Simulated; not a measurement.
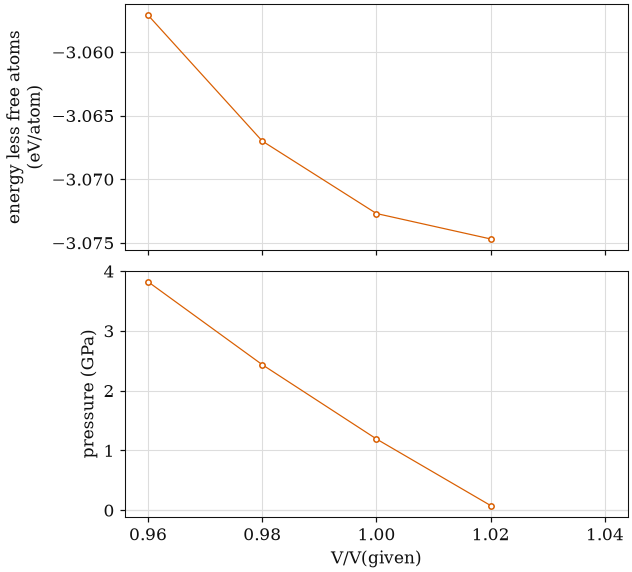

The figure shows the energy less free atoms and pressure against V/V(given) for CdS, space group F-43m (No. 216).

The given structure:
```
CELL_PARAMETERS angstrom
0.00000 2.94295 2.94295
2.94295 0.00000 2.94295
2.94295 2.94295 0.00000
ATOMIC_POSITIONS crystal
Cd 0.00000 0.00000 0.00000
S 0.75000 0.75000 0.75000
```

Method: periodic Kohn-Sham DFT of a crystal at fixed atoms, scaled to the stated factor times the given cell; pressure positive in compression, energy less spherical unpolarised free atoms. Level: PBE.

method all-electron LAPW; relativity scalar; k mesh 7×7×7; occupations Fermi–Dirac; smearing width 0.02 eV; basis error target 0.5 (meV/atom); nucleus Gaussian.

V(given) is 25.49 Å³/atom.

The point at V/V(given) 1.04 is left out of the plot. What does the calculation give there?

```csv
V/V(given),energy less free atoms (eV/atom),pressure (GPa)
1.04,-3.0733,-0.922
```

Cost: 5 timed runs behind this (inputs of 2 atoms) took 10 to 16 s of wall time each (median 11 s), on one thread (processor not recorded). Launch command: `dft run input.yaml --threads 1 --pin off --max-ram 2048MiB --backend cpu --events-out ev --progress --plain --runs-dir out`. The program was a development build.
